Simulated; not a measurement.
Consider Cu.

Input

```
crystal:
  lattice:
    - [2.5305027254, 0.0, 0.0]
    - [-1.2652513627, 2.1914796445, 0.0]
    - [0.0, 0.0, 4.1298555601]
  atoms:
    - { symbol: Cu, position: [0.3333333333, 0.6666666667, 0.2354716469] }
    - { symbol: Cu, position: [0.6666666667, 0.3333333333, 0.7645283531] }
basis:
  ecutwfc: 500
kpoints:
  mp_grid: { grid: [30, 30, 14] }
hamiltonian:
  xc: r2scan
scf:
  occupations: { method: gaussian, width: 0.15 }
output:
  forces: true
  stress: true
  eigenvalues: true
  write_density: true
  write_potential: true
  elf: true
  volumetric_format: npy
```

Run with:

```sh
dft run input.yaml --threads 2 --pin off --max-ram 5120MiB --backend cpu --events-out ev --progress --plain --runs-dir out
```

Below, planes, directions and counts refer to the conventional cell (a = 2.53 Å, b = 2.53 Å, c = 4.13 Å, α = 90.00°, β = 90.00°, γ = 120.00°).

Space group P-3m1; a cell that goes back to a database of computed crystals (as listed there, or changed since), not necessarily the ambient phase; not relaxed (largest force 1.0 eV/Å); computed without spin polarisation.

These are results of DFT r2SCAN, scalar-relativistic, plane waves, PAW, not measurements.

Q: Predict the valence pseudo-density and electron localisation function between the atoms.

A: Cu–Cu (2.53 Å): the density is about 0.31 e/Å³ at the midpoint; the ELF is about 0.20 at the midpoint; no localised pair shows between them.

Q: Does the calculation make it a metal, or give it a gap?

A: It is gapless in this calculation (a metal or semimetal).

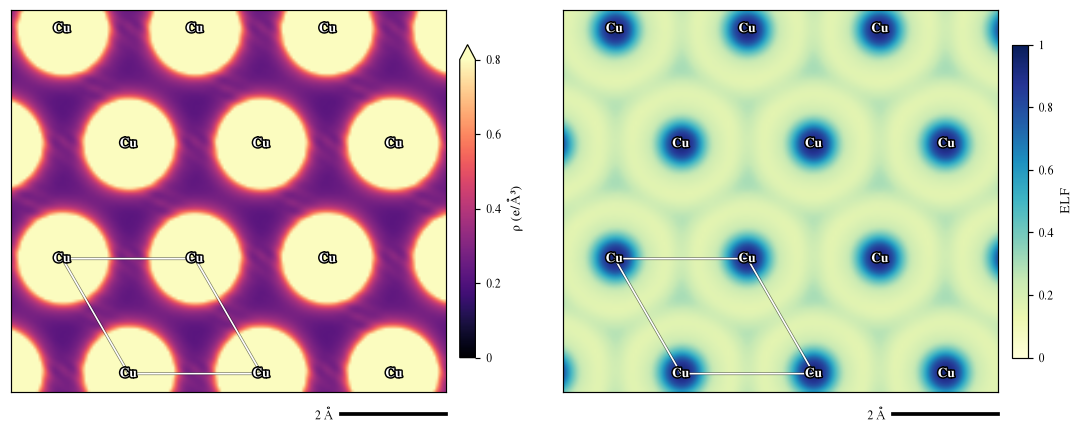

Computed valence pseudo-density and electron localisation function on the (001) plane of the conventional cell, in this order. 

Timing: the r2SCAN single point behind this (2 atoms in its input) took 77 s of wall time on 2 threads of Intel Xeon at 2.5 GHz (Skylake/Cascade Lake), with a peak memory of 0.88 GiB. The host was shared, so the time is rough. The program was a development build.
